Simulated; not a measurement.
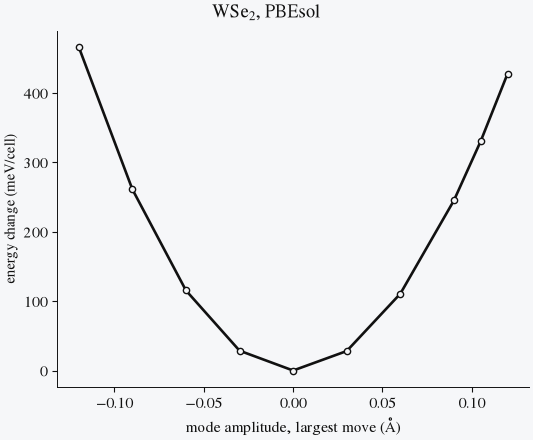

Calculation: a normal mode of the cell frozen into a crystal at growing amplitude, by plane-wave density functional theory with PAW datasets, free energies less that of the undisturbed cell; scalar-relativistic. Level: PBEsol, no spin polarisation.

| setting | value |
| --- | --- |
| wave cutoff | 420 eV |
| k mesh | 12×12×2 |
| occupations | Gaussian |
| smearing width | 0.05 eV |
| k shift | (0, 0, 0) (mesh steps) |
| start | as given |

Starting cell:
```yaml
crystal:
  lattice:
    - [3.31794, 0.00000, 0.00000]
    - [-1.65897, 2.87342, 0.00000]
    - [0.00000, 0.00000, 16.65814]
  atoms:
    - { symbol: W, position: [0.00000, 0.00000, 0.00000] }
    - { symbol: Se, position: [0.33333, 0.66667, 0.09979] }
    - { symbol: Se, position: [0.33333, 0.66667, 0.90021] }
```

Displacement pattern for amplitude 1 (x, y, z for each atom, in the order of the cell):
```tsv
atom	x	y	z
W1	0.00	-0.86	0.00
Se2	0.00	1.00	0.00
Se3	0.00	1.00	0.00
```

**Figure.** Energy change against mode amplitude for WSe₂, space group P-6m2 (No. 187).

The energy rises on both sides of the starting structure, which is therefore the lowest of these points. The energy change is 466.3 meV/cell at mode amplitude −0.120 Å and 427.6 meV/cell at 0.120 Å; the lowest computed point is at mode amplitude 0.000 Å (0.0 meV/cell). The harmonic force constant k (E = k x²/2 near the start) is 63.1 eV/Å². The phonon wavenumber is 242 cm⁻¹.

Caveats: reference crystal is not relaxed.

Run times: 10 of the runs behind this (PBEsol single point; inputs of 3 atoms) needed 12 to 29 s of wall time each (median 19 s), on 2 threads of Intel Xeon Platinum 8175M (Skylake/Cascade Lake). Launch command: `dft run input.yaml --threads 2 --pin off --max-ram 5120MiB --backend cpu --events-out ev --progress --plain --runs-dir out`. The hosts were shared with other jobs. The program was a development build.
